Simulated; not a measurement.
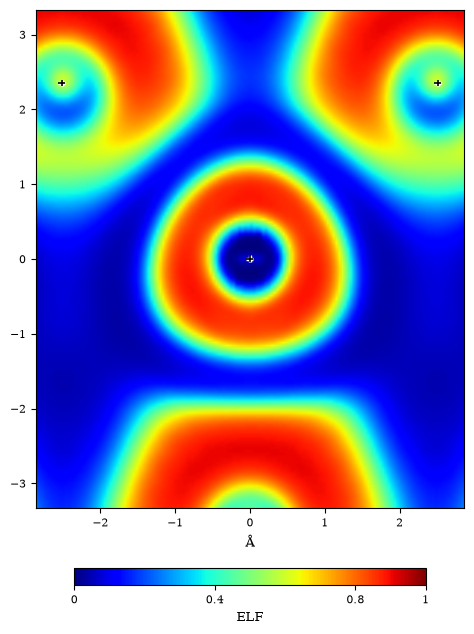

The ELF on a plane through atoms (crosses mark nuclei in the plane).

Computed with Kohn-Sham DFT of a periodic cell, PBE, built-in PAW.

Candidates:
A. GeSe, a = 5.65 Å, b = 5.65 Å, c = 5.65 Å, α = 90.00°, β = 90.00°, γ = 90.00°. Space group Fm-3m; a structure from a database of computed crystals, not necessarily the ambient phase.
B. Cd, a = 3.64 Å, b = 3.64 Å, c = 3.64 Å, α = 90.00°, β = 90.00°, γ = 90.00°. Space group Im-3m; a structure from a database of computed crystals, not necessarily the ambient phase.
C. BaSi, a = 4.13 Å, b = 5.03 Å, c = 6.47 Å, α = 112.86°, β = 90.00°, γ = 90.00°. Space group P1; changed on purpose from its base cell (atoms moved at random by about 0.05 A); not relaxed (largest force 0.3 eV/Å).

Q: Which system is this?

A: Candidate C: BaSi on the (100) plane of the conventional cell, which holds Ba and Si.

Cost: 3 timed runs behind this (PBE single point) took 1.4 to 16 s of wall time each, on 1 to 2 threads of Arm Neoverse V2 or Intel Xeon at 2.3 GHz. The hosts were shared with other jobs. The program was a development build.
